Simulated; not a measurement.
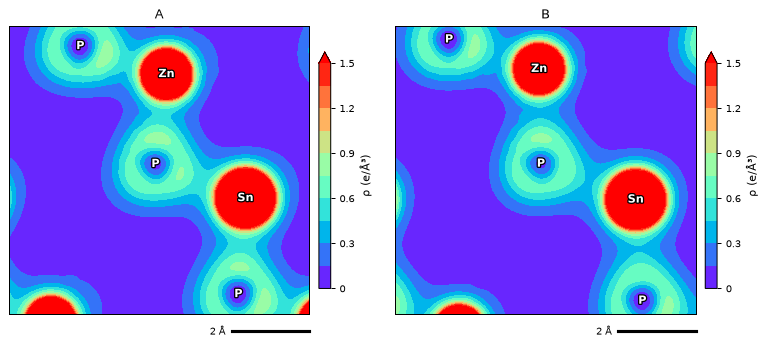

ZnSnP2. The valence charge density (pseudo) of two cells that differ in size and shape, on the (001) plane of each (indices in the axes of the calculation cell), at one length scale and on one colour scale; one has 21.1 and the other 24.6 Å³ an atom.

All numbers below come from DFT PBEsol, scalar-relativistic, plane waves, PAW.

The density is the valence pseudo-density of a PAW calculation; it isn't the true density close to the nuclei.

The larger cell:

```xyz
8
Lattice="-2.9511 2.9511 5.6407 2.9511 -2.9511 5.6407 2.9511 2.9511 -5.6407" Properties=species:S:1:pos:R:3 pbc="T T T"
Zn    0.0000    2.9511    2.8204
Zn    0.0000    0.0000    0.0000
Sn    2.9511    0.0000    2.8204
Sn    0.0000    0.0000    5.6407
P     1.3309    1.4755    1.4102
P    -1.4755    1.6202    4.2306
P     4.4266    1.3309   -1.4102
P     1.6202    1.4755    7.0509
```

The smaller cell: a = 7.024 Å, b = 7.024 Å, c = 7.024 Å, α = 135.32°, β = 135.32°, γ = 65.04°.

> Which panel shows the smaller cell, and what does the compression change?

Panel A is the smaller cell, by 14 % in volume. From the larger cell to the smaller, the shortest Sn–P contact goes from 2.61 to 2.47 Å, and the density at its midpoint from 0.44 to 0.54 e/Å³; Zn–P goes from 2.44 to 2.33 Å, and the density at its midpoint from 0.44 to 0.52 e/Å³; the pressure goes from −6 to 4.4 GPa.

Time and hardware: of two timed runs behind this (PBEsol single point; inputs of 8 atoms), the shorter took 22 s of wall time and the longer 26 s, on 2 threads of Intel Xeon 6975P-C (Granite Rapids). Launch command: `dft run input.yaml --threads 2 --pin off --max-ram 4096MiB --backend cpu --events-out ev --progress --plain --runs-dir out`. The hosts were shared, so the times are rough. The program was a development build.
